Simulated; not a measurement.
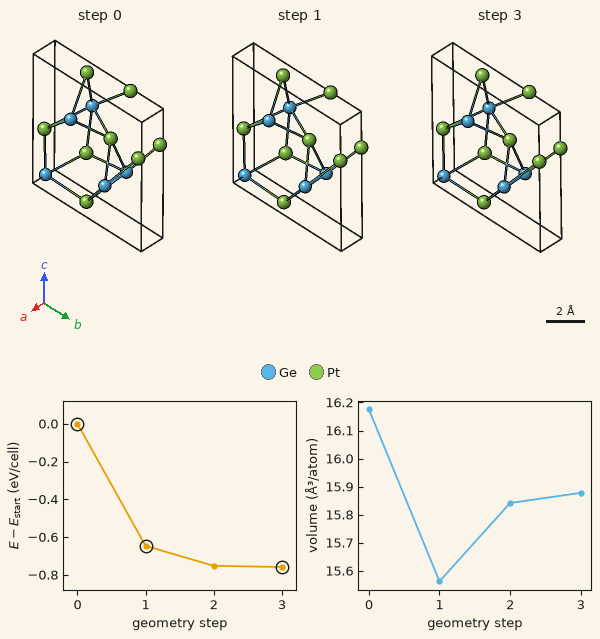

Frames of a relaxation of solid GePt$_{2}$ (set up in P1) (coarse preliminary run), marked on the history of the run. The picture is a ball-and-stick view of the cell of the calculation, reduced to other axes, seen slightly off an axis. Lengths and directions refer to the drawn axes.

Theory: DFT PBE, scalar-relativistic, plane waves, PAW.

Input file:
```yaml
crystal:
  lattice:
    - [0.0509634782, 0.001359706, 3.4712534633]
    - [7.0609138597, -0.0616556048, 0.0978761123]
    - [-3.5838522499, 5.9719788205, -0.0466765733]
  atoms:
    - { symbol: Ge, position: [-0.0086379078, 0.6641951962, 0.33152179] }
    - { symbol: Ge, position: [0.0024379345, 0.345240395, 0.6682250572] }
    - { symbol: Ge, position: [0.5168015219, 0.0149555054, -0.0050920936] }
    - { symbol: Pt, position: [0.507294987, 0.6139846944, -0.0023639324] }
    - { symbol: Pt, position: [0.5536596867, 0.3844764549, 0.3826404286] }
    - { symbol: Pt, position: [0.4867539422, 1.0083734558, 0.6347670088] }
    - { symbol: Pt, position: [-0.0056767411, 0.9700437739, 0.2638935301] }
    - { symbol: Pt, position: [-0.0398768014, 0.7034244578, 0.7180949715] }
    - { symbol: Pt, position: [0.9872433779, 0.2953060665, 0.0083132398] }
basis:
  ecutwfc: 420
kpoints:
  mp_grid: { grid: [6, 6, 6] }
hamiltonian:
  xc: pbe
scf:
  occupations: { method: gaussian, width: 0.2 }
  lower_state_search: "off"
output:
  forces: true
  stress: true
  eigenvalues: true
relax:
  adjacent_minimum: "off"
  f_tol: 0.025
  max_steps: 60
  cell: { stress_tol: 0.25 }
```

Launched with:
```bash
dft run input.yaml --threads 1 --pin off --max-ram 2560MiB --backend cpu --events-out ev --progress --plain --runs-dir out
```

Question: Describe the path.

Answer: The run was cut off at its time limit before it had confirmed the relaxation, so the last structure need not be the relaxed one. Over 3 geometry steps the energy falls by 0.759 eV per cell of the calculation. The largest force component goes from 1.7 to 0.033 eV/Å. The pressure goes from −0.70 to −0.13 GPa. Pt5 moves most relative to the cell: 0.20 Å roughly along [3 −1 0]. By element the largest moves are Pt 0.20 Å, Ge 0.13 Å. Cell: a 3.472 → 3.528 Å (+1.6 %), b 6.857 → 6.830 Å (−0.4 %), c 6.965 → 6.844 Å (−1.7 %), α 118.6° → 119.9°, β 90.8° → 89.9°, γ 90.9° → 90.0°. Volume −1.8 %. Among the contacts that change: Ge3–Pt4 2.843 → 2.569 Å, Pt5–Pt8 2.668 → 2.907 Å, Ge2–Pt7 2.676 → 2.453 Å, Ge3–Pt8 2.829 → 2.636 Å. Bond angles that change, for instance: Ge1–Pt8–Ge3 107.3° → 116.5°, Ge1–Pt7–Ge3 125.3° → 116.8°, Ge2–Pt8–Ge3 124.7° → 116.3°. The space group stays P1 (No. 1). The run took 9.6 min on 1 thread of Intel(R) Xeon(R) Processor @ 2.70GHz, on a shared host, peak memory 1.2 GiB. From step 0 to 1: Pt5 moves most (0.19 Å), volume −3.8 %, energy −0.647 eV per cell of the calculation. From step 1 to 3: Pt4 moves most (0.08 Å), volume +2.0 %, energy −0.112 eV per cell of the calculation.

```json
{"step": "0", "E − E(0), meV/atom": "0.00", "largest force component, eV/Å": "1.6762", "pressure, GPa": "-0.70", "volume, Å³/atom": "16.175"}
{"step": "1", "E − E(0), meV/atom": "-71.89", "largest force component, eV/Å": "0.4942", "pressure, GPa": "3.32", "volume, Å³/atom": "15.562"}
{"step": "2", "E − E(0), meV/atom": "-83.57", "largest force component, eV/Å": "0.0322", "pressure, GPa": "0.24", "volume, Å³/atom": "15.842"}
{"step": "3", "E − E(0), meV/atom": "-84.31", "largest force component, eV/Å": "0.0333", "pressure, GPa": "-0.13", "volume, Å³/atom": "15.878"}
```
